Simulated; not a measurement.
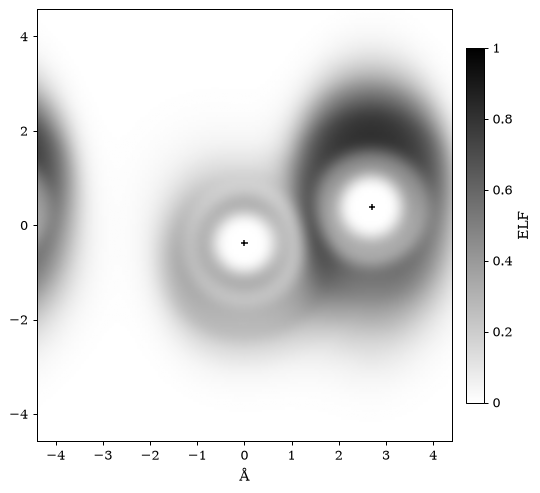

The electron localisation function on a plane through atoms (crosses mark nuclei in the plane).

Level of theory: DFT PBE, scalar-relativistic, plane waves, PAW.

Candidates:
A. InSb (slab), a = 4.68 Å, b = 4.68 Å, c = 24.96 Å, α = 90.00°, β = 90.00°, γ = 120.00°. 
B. GaN, a = 6.43 Å, b = 6.43 Å, c = 6.43 Å, α = 60.00°, β = 60.00°, γ = 60.00°. Space group F-43m; a structure from a database of computed crystals, not necessarily the ambient phase.
C. AlCo, a = 2.93 Å, b = 2.93 Å, c = 2.70 Å, α = 90.00°, β = 90.00°, γ = 90.00°. Space group P4/mmm; a structure from a database of computed crystals, not necessarily the ambient phase; computed without spin polarisation.

Question: Which candidate gave the map?

Answer: Candidate A: InSb on the (110) plane of the calculation cell, a cut from vacuum to vacuum, which holds In and Sb. In–Sb (2.81 Å): the ELF is about 0.60 at the midpoint.

Wall-clock times: PBE cell relaxation (2 atoms), 5.6 s on 4 threads; PBE single point (2 runs, 2 to 16 atoms), 2.6 to 27 s each on 1 to 4 threads. They ran on Arm Neoverse V1. The times give a sense of scale, and aren't a controlled comparison. The hosts were shared, so the times are rough. The program was a development build.
